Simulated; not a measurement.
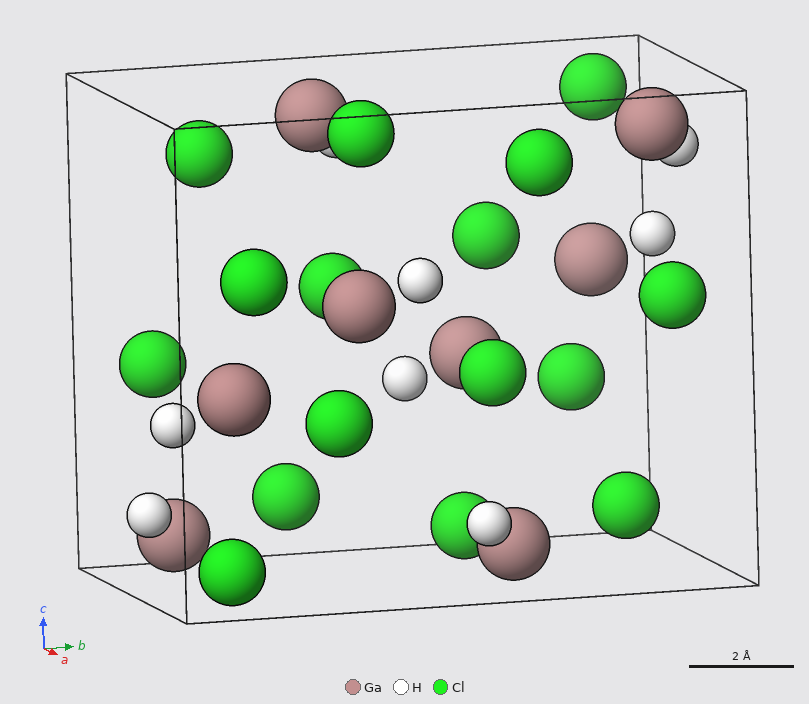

Spheres-only representation of a periodic structure, projected slightly off an axis. One conventional unit cell is outlined, and atoms on its boundary appear in each equivalent place.

GaHCl2, space group C2/c (No. 15), a = 6.145 Å, b = 11.774 Å, c = 9.645 Å, α = 90.00°, β = 94.29°, γ = 90.00°. The initial geometry was a structure listed in the Materials Project. Earlier steps of the study may have refined or changed the cell and positions. The program was used for an electronic-structure calculation on it.

This one geometry was computed with an electronic-structure code (DFT, plane waves, PAW) at five levels of theory: HSE06, PBE, PBE with spin-orbit coupling, r2SCAN and PBE0.

Question: Which level gives the highest pressure at this volume, and what does that say about its equilibrium volume?

Answer: Highest: PBE (2.4 GPa) and PBE with spin-orbit coupling (2.4 GPa), which points to the largest equilibrium volume. Lowest, with the smallest volume: r2SCAN (0.6 GPa). Levels within 0.5 GPa of each other can't be told apart.

Question: How does the band gap change with the level of theory?

Answer: PBE with spin-orbit coupling: a gap of 4.74 eV, indirect; PBE: a gap of 4.76 eV, indirect; r2SCAN: a gap of 5.30 eV, indirect; HSE06: a gap of 6.20 eV, indirect; PBE0: a gap of 6.94 eV, indirect.

Question: Collect the results in a table.

Answer:
| level | cutoff (eV) | k-mesh of the run's cell | gap (eV) | pressure (GPa) |
| --- | --- | --- | --- | --- |
| HSE06 | 420 | 4×4×2 | 6.20 | 1.2 |
| PBE | 420 | 6×6×4 | 4.76 | 2.4 |
| PBE with spin-orbit coupling | 420 | 6×6×4 | 4.74 | 2.4 |
| r2SCAN | 500 | 6×6×4 | 5.30 | 0.6 |
| PBE0 | 420 | 4×4×2 | 6.94 | 1.1 |

Gaps are taken on the k-mesh or band path of each run.

Run times: 5 timed runs behind this (inputs of 16 atoms) took 8.3 s to 2.2 min of wall time each (median 36 s), on one NVIDIA H100 GPU, with 2 threads of AMD EPYC 7R13 (Zen 3). Among them: PBE band structure, 8.3 s; r2SCAN single point, 8.9 s; HSE06 single point, 2 min; PBE0 single point, 2.2 min. This isn't a like-for-like benchmark. The hosts were shared with other jobs. The program was a development build.
